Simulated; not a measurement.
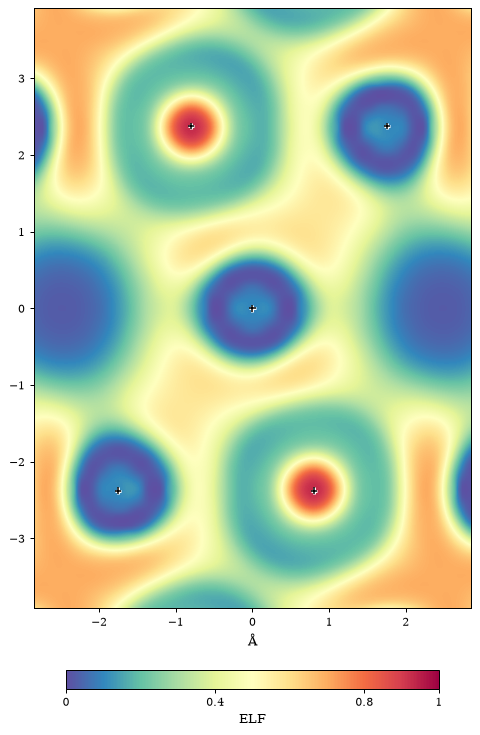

The ELF on a plane through atoms (crosses mark nuclei in the plane).

Level of theory: DFT r2SCAN, scalar-relativistic, plane waves, PAW.

Candidates:
A. Al₃Cu₂, a = 4.11 Å, b = 4.11 Å, c = 5.00 Å, α = 90.00°, β = 90.00°, γ = 120.00°. Space group P-3m1; a cell that goes back to a database of computed crystals (as listed there, or changed since), not necessarily the ambient phase; computed without spin polarisation.
B. ScAl₂, a = 7.58 Å, b = 7.58 Å, c = 7.58 Å, α = 90.00°, β = 90.00°, γ = 90.00°. Space group Fd-3m; a cell that goes back to a database of computed crystals (as listed there, or changed since), not necessarily the ambient phase.

Q: Which system is this?

A: Candidate A: Al₃Cu₂ on the (110) plane of the conventional cell, which holds Al and Cu. Al–Cu (2.51 Å): the ELF is about 0.45 at the midpoint. Al–Cu (2.55 Å): the ELF is about 0.35 at the midpoint.

Time and hardware: of two timed runs behind this (inputs of 5 to 6 atoms), the shorter took 23 s of wall time and the longer 67 s, on one thread of Intel Xeon Platinum 8375C (Ice Lake) or Intel Xeon Platinum 8488C (Sapphire Rapids). The hosts were shared with other jobs. The program was a development build.
